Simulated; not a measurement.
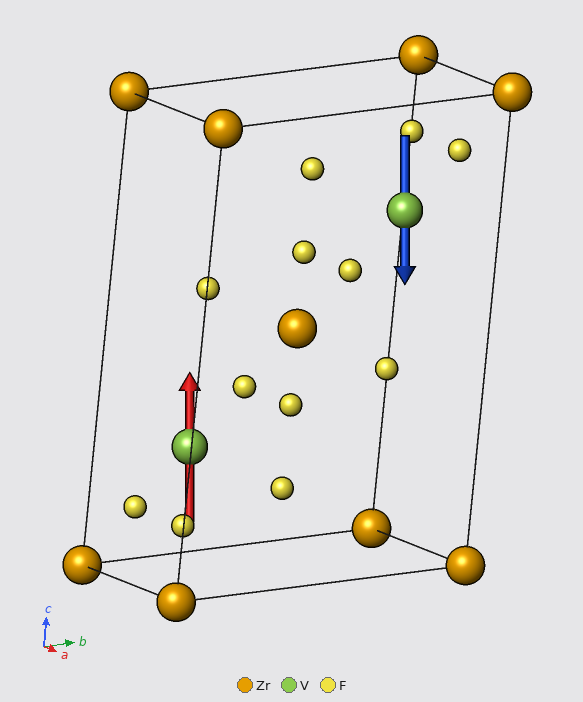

View slightly off an axis, drawn as a spheres-only model. The wireframe shows the cell (the run's own, in a reduced setting). Arrows are the site magnetic moments above 0.25 μB (those induced on non-metal atoms are left out); longer means larger, and red and blue are up and down (without spin-orbit coupling the axis itself is arbitrary).

This is the lowest state found for ZrVF6. Electronic-structure method: unnamed code, DFT, PAW plane waves, PBE. Parameters: 420 eV cutoff, k-points about 0.32 Å⁻¹ apart, Fermi-Dirac smearing of 0.1 eV, collinear spins.

> Classify the order and state the moments.

Antiferromagnetic (within this cell). Site moments: 1 V +2.2 μB and 1 V −2.2 μB. The net spin moment of the whole cell is 0.0 μB.

The geometry is that of a structure as deposited in the Crystallography Open Database, scaled to 103.2 % of the listed volume, without relaxation. It was the input of a calculation with the program.

Cost: the run behind this (16 atoms in its input) needed 2.7 min (wall time) on 2 threads (processor not recorded). The program was a development build.
